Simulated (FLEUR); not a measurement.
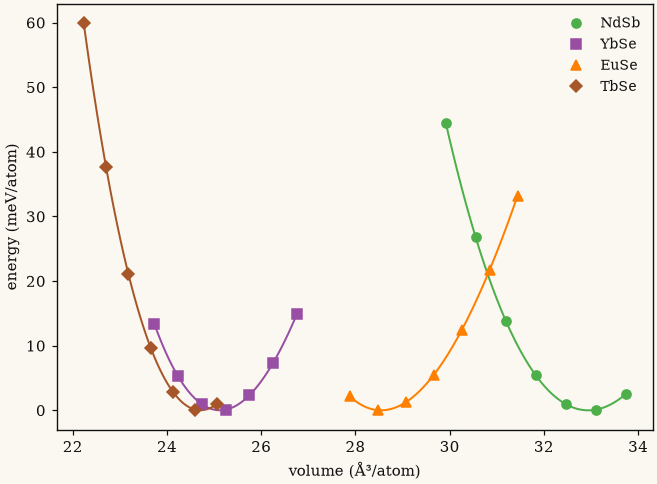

The plot gives the computed energy against volume, with one curve for each compound, for EuSe, NdSb, TbSe and YbSe (all in space group Fm-3m (No. 225)).

Calculation (FLEUR MaX-R8.1 (later development tree)): all-electron LAPW DFT, collinear spins; energies at scaled volumes of the given cell, shape and fractions fixed, counted from the fit's minimum, third-order Birch-Murnaghan fit. Level: PBE, collinear spin.

- occupations: Fermi–Dirac
- smearing width: 0.05 eV
- potentials: all electron

Settings that differ: NdSb: k mesh 7×7×7; YbSe: k mesh 8×8×8; EuSe: k mesh 8×8×8; TbSe: k mesh 8×8×8.

Give the values behind the plot as a table.

NdSb:
| volume (Å³/atom) | energy (meV/atom) |
| --- | --- |
| 29.92 | 44.49 |
| 30.55 | 26.76 |
| 31.19 | 13.87 |
| 31.82 | 5.45 |
| 32.46 | 0.96 |
| 33.10 | 0.11 |
| 33.73 | 2.49 |

YbSe:
| volume (Å³/atom) | energy (meV/atom) |
| --- | --- |
| 23.73 | 13.41 |
| 24.23 | 5.28 |
| 24.74 | 0.93 |
| 25.24 | 0.10 |
| 25.75 | 2.33 |
| 26.25 | 7.35 |
| 26.76 | 14.90 |

EuSe:
| volume (Å³/atom) | energy (meV/atom) |
| --- | --- |
| 27.88 | 2.14 |
| 28.48 | 0.02 |
| 29.07 | 1.25 |
| 29.66 | 5.50 |
| 30.25 | 12.39 |
| 30.85 | 21.72 |
| 31.44 | 33.22 |

TbSe:
| volume (Å³/atom) | energy (meV/atom) |
| --- | --- |
| 22.23 | 59.87 |
| 22.71 | 37.70 |
| 23.18 | 21.12 |
| 23.65 | 9.70 |
| 24.13 | 2.86 |
| 24.60 | 0.11 |
| 25.07 | 1.02 |

Caveats: may lie on a higher state (NdSb, TbSe).
